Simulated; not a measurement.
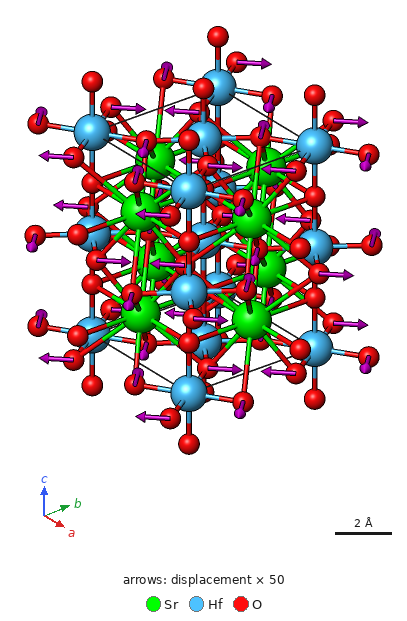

This is a relaxation of solid SrHfO3 (set up in I4/mcm). The starting structure is drawn; purple arrows show the displacements (the part carried along by the change of the cell is left out), magnified 50 times.

A ball-and-stick model of the conventional cell (2 times the calculation's cell), seen from a free direction. Lengths and directions refer to the drawn axes.

Method: DFT PBE, scalar-relativistic, plane waves, PAW. (plane-wave cutoff 420 eV; k-point mesh 6 × 6 × 6; occupations gaussian; smearing width 0.02 eV; no spin polarisation; cell and atoms relaxed; force threshold 0.005 eV/Å; at most 80 steps)

**Atoms of which element are displaced furthest, and by how much?**

Oxygen: up to 0.026 Å, against 0.000 Å for strontium.

**What did the optimiser do to the structure, and how much energy did it gain?**

The energy falls by 84.2 meV per cell of the calculation in 6 accepted moves (8 points after the start). The largest force component goes from 0.13 to under 0.0001 eV/Å. Pressure: 5.77 GPa at the start and 0.01 GPa at the end. At 2 points the geometry stayed and the basis and grid were re-selected for the new cell (energy shift of 16.7 meV per cell of the calculation at most each time). The largest moves relative to the cell, 0.026 Å, are those of O atoms. Sr and Hf stay in place. The drawn cell changes as follows: a = b 5.728 → 5.788 Å (+1.1 %), c 8.266 → 8.350 Å (+1.0 %); the volume changes by +3.2 %. Near-neighbour distances that change, for instance: O–Sr 3.200 → 3.253 Å, Hf–Sr 3.532 → 3.568 Å, O–Sr 2.864 → 2.894 Å, Hf–O 2.068 → 2.095 Å. The space group stays I4/mcm (No. 140).

The PBE cell relaxation behind this (10 atoms in its input) took 24 s of wall time on 8 threads of Arm Neoverse V1, with a peak memory of 0.83 GiB. The command was `dft run input.yaml --threads 8 --pin off --max-ram 16384MiB --backend cpu --events-out ev --progress --plain --runs-dir out`. The host was shared with other jobs. The program was a development build.
